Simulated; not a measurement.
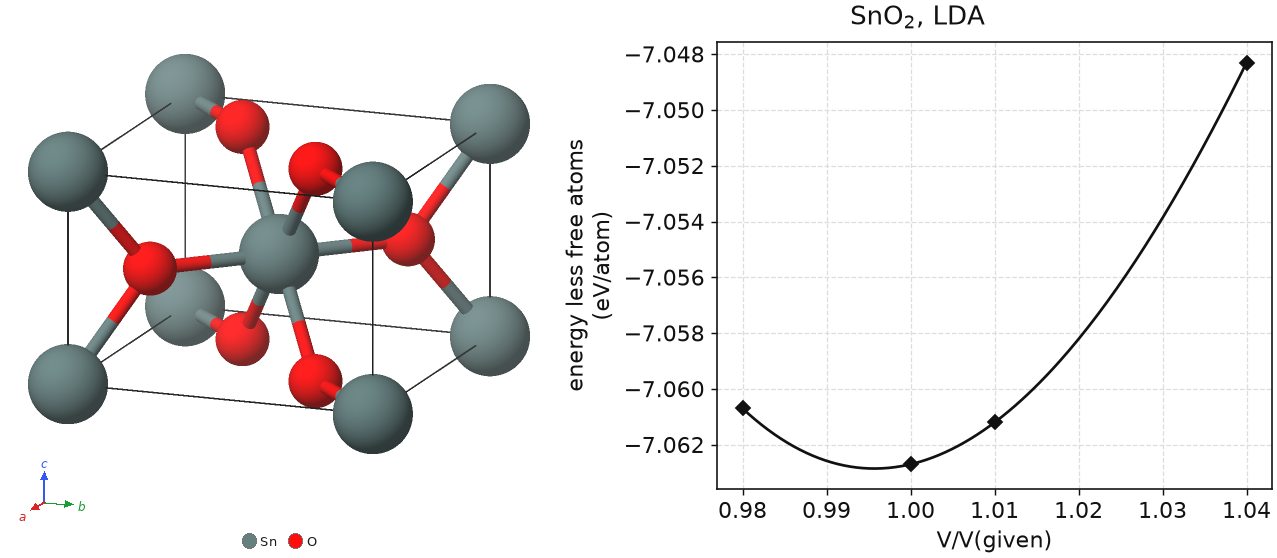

Plotted: energy less free atoms against V/V(given) for SnO₂, space group P4_2/mnm (No. 136). The conventional cell is drawn beside the plot.

Structure:
```cif
data_structure
_symmetry_space_group_name_H-M 'P 1'
_symmetry_Int_Tables_number 1
_cell_length_a 4.7374
_cell_length_b 4.7374
_cell_length_c 3.1864
_cell_angle_alpha 90.000
_cell_angle_beta 90.000
_cell_angle_gamma 90.000
_cell_volume 71.51
loop_
_atom_site_label
_atom_site_type_symbol
_atom_site_fract_x
_atom_site_fract_y
_atom_site_fract_z
_atom_site_occupancy
Sn1 Sn 0.00000 0.00000 0.00000 1
Sn2 Sn 0.50000 0.50000 0.50000 1
O1 O 0.30562 0.30562 0.00000 1
O2 O 0.19438 0.80562 0.50000 1
O3 O 0.69438 0.69438 0.00000 1
O4 O 0.80562 0.19438 0.50000 1
```

Calculation: periodic Kohn-Sham DFT of a crystal at fixed atoms, scaled to the stated factor times the given cell; pressure positive in compression, energy less spherical unpolarised free atoms. Level: LDA.

```
           setting              value
            method  all-electron LAPW
        relativity             scalar
            k mesh              4×4×6
       occupations        Fermi–Dirac
    smearing width            0.03 eV
basis error target       1 (meV/atom)
           nucleus           Gaussian
```

V(given) is 11.92 Å³/atom.

From this curve and the settings, what does the calculation give for the pressure at the same points?

The pressure falls from 3.6 GPa at V/V(given) 0.98 to −8.5 GPa at 1.04, and changes sign near 1.00.

| V/V(given) | pressure (GPa) |
| --- | --- |
| 0.98 | 3.6 |
| 1.00 | −0.9 |
| 1.01 | −3.0 |
| 1.04 | −8.5 |

Caveats: the atomic fractions, and in a volume scan the shape, are frozen while scaling, which makes layered, chain and framework solids too stiff.

Timing: 4 timed runs behind this (inputs of 6 atoms) took 42 s to 1.8 min of wall time each, on 2 threads of Arm Neoverse V1. Launch command: `dft run input.yaml --threads 2 --pin off --max-ram 8192MiB --backend cpu --events-out ev --progress --plain --runs-dir out`. The hosts were shared with other jobs. The program was a development build.
